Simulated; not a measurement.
```
Co Ga N
1.0
    -3.21837    5.57438    5.24317
    -3.21837   -5.57438    5.24317
     6.43674    0.00000    5.24317
Co Ga N
1 23 24
Direct
  0.33298 0.66631 0.49965
  0.66613 0.49981 0.33361
  0.00028 0.83266 0.66647
  0.16648 0.50028 0.83279
  0.49933 0.83314 0.16695
  0.16694 0.99946 0.33315
  0.49981 0.33362 0.66599
  0.83287 0.66626 0.99992
  0.83325 0.16620 0.49960
  0.33293 0.16659 0.99953
  0.66629 0.99962 0.83296
  0.99962 0.33295 0.16628
  0.66609 0.83265 0.49948
  0.00031 0.66626 0.33316
  0.33281 0.99943 0.66598
  0.49932 0.66615 0.83276
  0.83317 0.99951 0.16633
  0.49980 0.16629 0.33311
  0.83296 0.49978 0.66647
  0.16645 0.83314 0.99963
  0.16650 0.33364 0.49959
  0.66618 0.33300 0.99984
  0.99966 0.16651 0.83285
  0.33292 0.49983 0.16698
  0.45819 0.79153 0.62486
  0.79228 0.62526 0.45863
  0.12522 0.95874 0.79195
  0.29193 0.62530 0.95895
  0.62541 0.95862 0.29188
  0.29196 0.12562 0.45860
  0.62528 0.45855 0.79207
  0.95877 0.79182 0.12529
  0.95862 0.29211 0.62516
  0.45849 0.29196 0.12544
  0.79193 0.12526 0.95859
  0.12500 0.45834 0.29167
  0.45845 0.62544 0.29257
  0.79175 0.45848 0.12544
  0.12590 0.79179 0.45878
  0.29211 0.45924 0.62512
  0.62512 0.79193 0.95877
  0.29193 0.95881 0.12513
  0.62548 0.29180 0.45859
  0.95846 0.62526 0.79215
  0.95878 0.12508 0.29181
  0.45859 0.12544 0.79179
  0.79210 0.95845 0.62526
  0.12515 0.29211 0.95842
```

Spin-polarised.

These are results of an electronic-structure code, DFT PBE, scalar-relativistic, plane waves, PAW, not measurements.

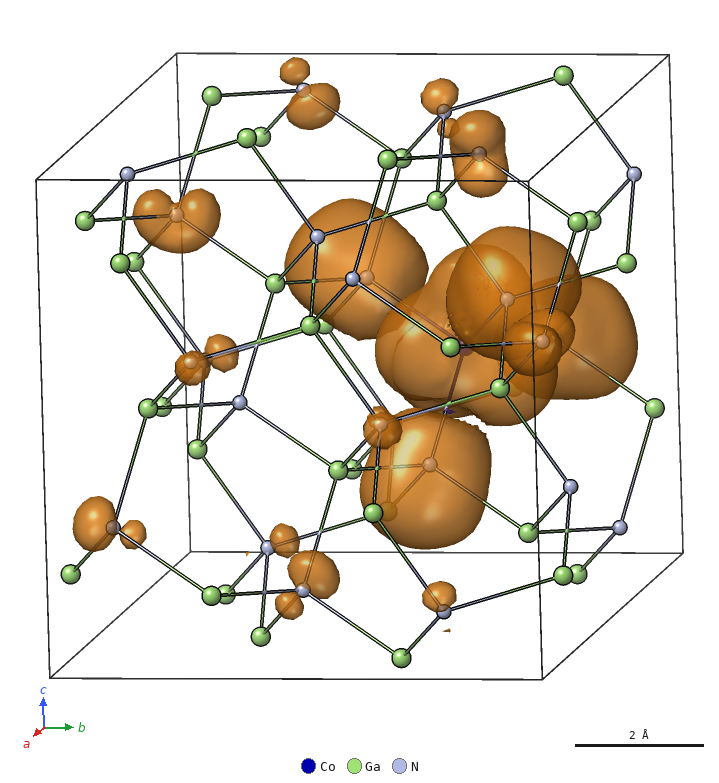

Ga$_{23}$CoN$_{24}$ (cell with a defect). Isosurfaces of the spin density at +0.01 (orange) and −0.01 e/Å³ (purple), seen slightly off an axis. Sticks mark near contacts.

Q: Describe the spin distribution.

A: The spin density sits on Co: +2.5 μB in one cell of 48 atoms, with smaller moments on other sites: N (up to +0.16 μB): a single local moment. The cell of the calculation (48 atoms) carries 4.0 μB of net spin moment.

Cost: a run of the PBE relaxation behind this (48 atoms in its input) took 2.9 min of wall time on 4 threads of Arm Neoverse V1, with a peak memory of 3.1 GiB. Launch command: `dft run input.yaml --threads 4 --pin off --max-ram 6144MiB --backend cpu --events-out ev --progress --plain --runs-dir out`. The host was shared, so the time is rough. The program was a development build.
